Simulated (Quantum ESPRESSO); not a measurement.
# Energy of MnS along an even scaling of the cell

System: MnS (4 atoms in the cell).
Method: Kohn-Sham DFT of a periodic cell, PBEsol, GBRV 1.5 PBEsol, spin-polarised (Quantum ESPRESSO 7.5).

The 7 runs differ only in the geometry, by an even scaling of the cell at fixed fractional positions. The structure derives from a Materials Project entry.

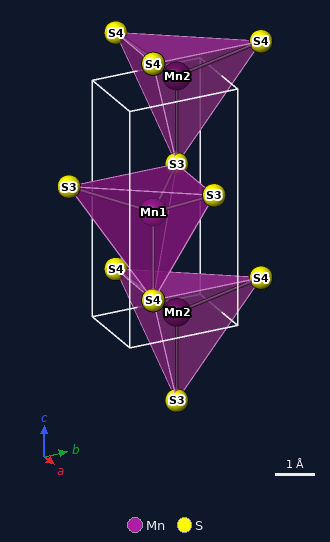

Figure 1. The structure of run 4 (polyhedral view of the cell of the calculation, seen slightly off an axis; polyhedra are completed across the faces of the cell; atoms are numbered from 1 in the order of the input).

**Input of run 4**
```
&CONTROL
  calculation = 'scf'
  prefix = 'pwscf'
  outdir = './tmp'
  pseudo_dir = './pseudo'
  tstress = .true.
  disk_io = 'nowf'
/
&SYSTEM
  ibrav = 0
  nat = 4
  ntyp = 2
  ecutwfc = 45
  ecutrho = 360
  nbnd = 33
  occupations = 'smearing'
  smearing = 'fd'
  degauss = 0.00367493
  nspin = 2
  starting_magnetization(1) = 0.2667
  starting_magnetization(2) = 0
/
&ELECTRONS
  conv_thr = 8d-10
  electron_maxstep = 120
  mixing_beta = 0.3
/
ATOMIC_SPECIES
Mn    54.9380 mn_pbesol_v1.5.uspp.F.UPF
S     32.0600 s_pbesol_v1.4.uspp.F.UPF
CELL_PARAMETERS angstrom
   3.9535769233    0.0000000000    0.0000000000
  -1.9767884617    3.4238980514    0.0000000000
   0.0000000000    0.0000000000    6.3425288600
ATOMIC_POSITIONS crystal
Mn     0.6666666667    0.3333333333    0.4988446700
Mn     0.3333333333    0.6666666667    0.9988446700
S      0.3333333333    0.6666666667    0.6261543000
S      0.6666666667    0.3333333333    0.1261543000
K_POINTS automatic
8 8 4 0 0 0
```

Command:
```bash
OMP_NUM_THREADS=1 mpirun -n 2 pw.x -nk 2 -in pw.in > pw.out
```

Lattice vectors (Å) and fractional positions of run 4:
```
   3.953577    0.000000    0.000000
  -1.976788    3.423898    0.000000
   0.000000    0.000000    6.342529
Mn  0.666667  0.333333  0.498845
Mn  0.333333  0.666667  0.998845
S   0.333333  0.666667  0.626154
S   0.666667  0.333333  0.126154
```

Run 6 differs from it as follows:
```diff
-   3.9535769233    0.0000000000    0.0000000000
-  -1.9767884617    3.4238980514    0.0000000000
-   0.0000000000    0.0000000000    6.3425288600
+   4.0056036386    0.0000000000    0.0000000000
+  -2.0028018193    3.4689545085    0.0000000000
+   0.0000000000    0.0000000000    6.4259927585
```

**Results, with one run withheld**

```csv
run,volume per atom (Å³),"free energy per atom, from the lowest run given (meV)",pressure (GPa)
1,20.176,9.98,2.70
2,20.606,3.83,1.69
3,21.035,0.46,0.62
4,21.464,0.00,−0.46
5,21.893,2.36,−1.48
6,22.323,?,?
7,22.752,14.97,−3.39
```

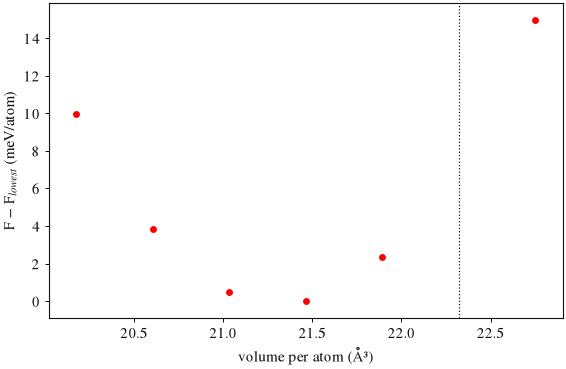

Figure 2. Free energy per atom of the runs given; the dotted line marks run 6.

Estimate the energy of run 6 from the others.

A cubic polynomial in V^(−2/3) (the Birch–Murnaghan form), fitted to the 6 runs given, misses them by at most 0.04 meV per atom. With x = V^(−2/3) − 0.13017 Å⁻², it reads F = −0.12795 + 102.16 x + 4.5725e+05 x² − 6.7422e+06 x³ (meV per atom). At run 6 it gives 7.35 meV per atom, and the run itself gives 7.40. The slope of the fit gives a pressure −dF/dV of −2.36 GPa there, and the run prints −2.45 GPa. The two needn't agree exactly: the fit is approximate, and the printed stress carries an error of its own. The fit has its minimum at 21.320 Å³ per atom, where V d²F/dV² gives 51.9 GPa. Cell shape and fractional positions are held, so this is the stiffness under even scaling; the relaxed bulk modulus wasn't computed.

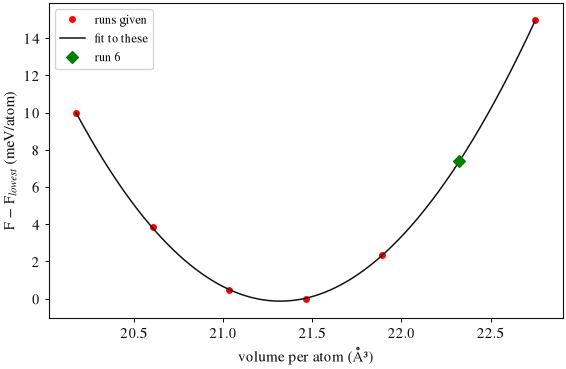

Figure 3. The fit and the withheld run.

**Some lines of the output (run 6)**
```
[...]
     total energy              =    -470.27732943 Ry
     total energy              =    -470.28425739 Ry
     total energy              =    -470.28524625 Ry
     total energy              =    -470.28534830 Ry
     total energy              =    -470.28535984 Ry
     total energy              =    -470.28536308 Ry
     total energy              =    -470.28536377 Ry
     total energy              =    -470.28536388 Ry
     total energy              =    -470.28536391 Ry
     the Fermi energy is     7.2171 ev
!    total energy              =    -470.28536393 Ry
     The total energy is F=E-TS. E is the sum of the following terms:
     Computing stress (Cartesian axis) and pressure
          total   stress  (Ry/bohr**3)                   (kbar)     P=      -24.48
```

Notes on the run: negative rho.

Cost: 7 timed runs behind this (PBEsol single point; inputs of 4 atoms) took 36 to 45 s of wall time each (median 39 s), on 2 MPI ranks of Intel Xeon 6975P-C (Granite Rapids). The hosts were shared with other jobs.
